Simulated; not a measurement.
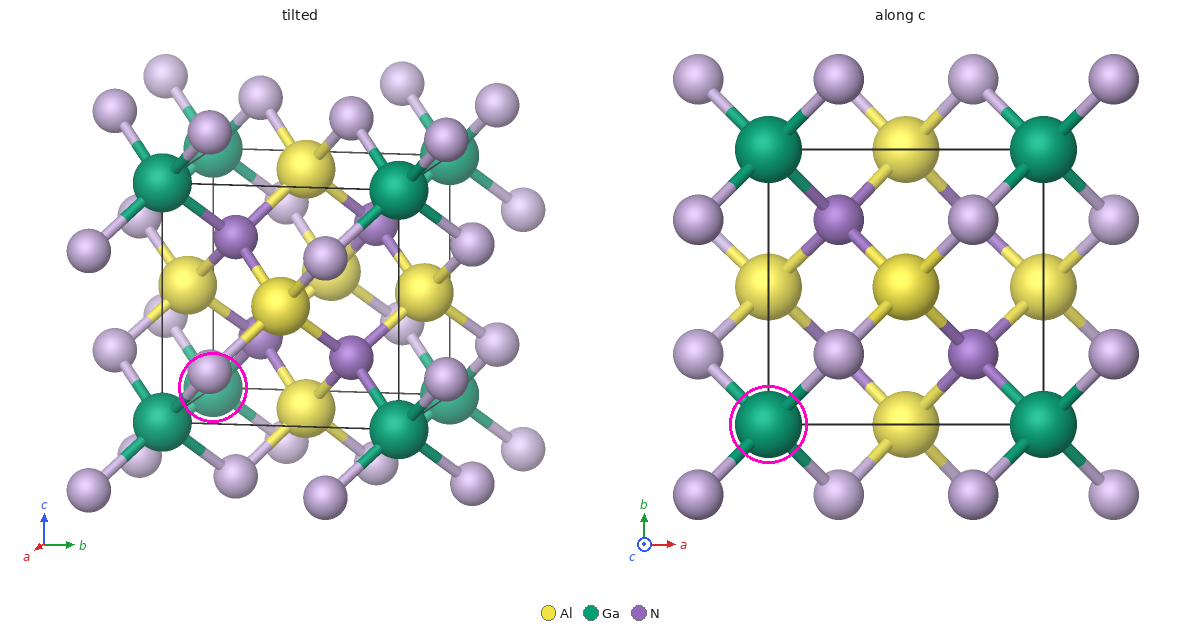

Drawn in the ball-and-stick manner and seen slightly off an axis and along the c axis. The wireframe shows the conventional unit cell. Bonds that leave the box are completed with the atoms at their other ends, in fainter colours.

Question: What composition does the cell have?

Answer: Al3GaN4. The cell holds 3 Al, 1 Ga, 4 N, counting shared atoms by their share.

Question: Give the crystal system and centring.

Answer: Primitive cubic.

Question: Which of the 230 space groups is it?

Answer: P-43m (No. 215), with Al on 3c, Ga on 1a and N on 4e.

Question: What does the coordination shell of N look like?

Answer: Each N has three Al and one Ga in a tetrahedral arrangement.

It derives from a structure listed in the Materials Project. Cell shown after relaxation with DFT r2SCAN, scalar-relativistic, plane waves, PAW.

Run time: the r2SCAN cell relaxation behind this (8 atoms in its input) took 5.1 min of wall time on 2 threads of Arm Neoverse V2, with a peak memory of 0.72 GiB. The host was shared, and the program was a development build.
